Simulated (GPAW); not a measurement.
System: rocksalt MgO, space group Fm-3m (No. 225), 2 atoms in the primitive cell; cubic a = 4.194 Å. Starting point: PBE, GPAW PAW data sets (gpaw-data 1.2.1), other valence, no spin polarisation, no spin-orbit coupling, 5×5×5 k mesh, 600 eV cutoff, Fermi-Dirac smearing of 0.001 eV (GPAW 26.7.0). Many-body step: G0W0 with response cutoff 150 eV, frequency model mpa and response bands 76.

In PBE the smallest gap over these k points is 4.80 eV, with direct gaps of 4.80 eV at Γ, 6.86 eV at (0.20, 0.20, 0.20) and 7.85 eV at (0.20, 0.20, 0.00).

### What does G0W0 give?

Over the k points that were corrected, the smallest gap goes from 4.80 eV in PBE (direct at Γ) to 7.41 eV in G0W0 (direct at Γ), a change of +2.61 eV (+54 %). Counted from the valence top, the lowest empty level moves by +2.61 eV at Γ, +2.74 eV at (0.20, 0.20, 0.20) and +2.86 eV at (0.20, 0.20, 0.00); over the 10 points that were corrected the shifts run from +2.44 to +2.99 eV: a spread of 0.55 eV on a mean of 2.72 eV, so one scissor shift doesn't describe this level. The top filled level also moves against the valence top, by −0.23 eV at (0.40, 0.40, 0.00). Down to 2.4 eV under the top, the filled levels drop by about 0.16 eV more for each eV of depth, so the valence band is stretched by about 16 %.

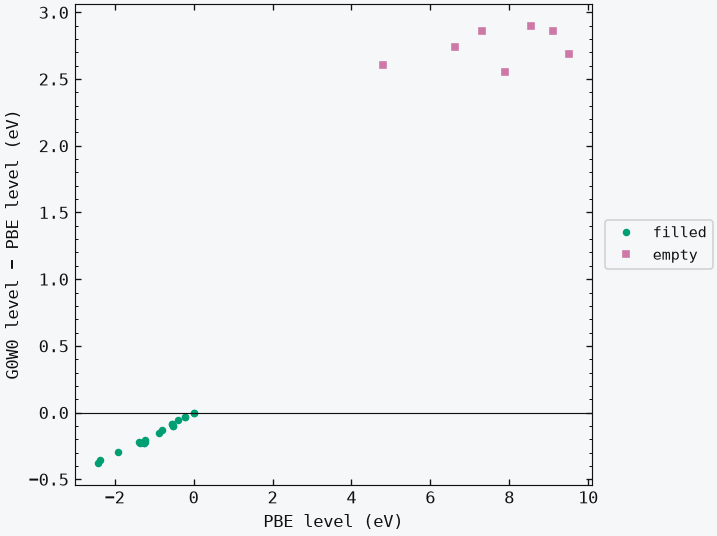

Change of each level from PBE to G0W0 against its PBE energy, both sets counted from their own valence top.

| k point | PBE direct gap (eV) | G0W0 direct gap (eV) |
| --- | --- | --- |
| Γ | 4.80 | 7.41 |
| (0.20, 0.20, 0.20) | 6.86 | 9.63 |
| (0.20, 0.20, 0.00) | 7.85 | 10.82 |

The k mesh is coarse (spacing up to 0.52 Å⁻¹), so the values aren't converged. The long-wavelength limit can be off by a per cent or two. The cell is a database's computed one. Bands, cutoffs and mesh are finite, so these values aren't at the basis limit.

Cost: the GPAW run behind this (2 atoms in its input) took 5.7 min on one thread of Arm Neoverse V1. The host was shared with other jobs.
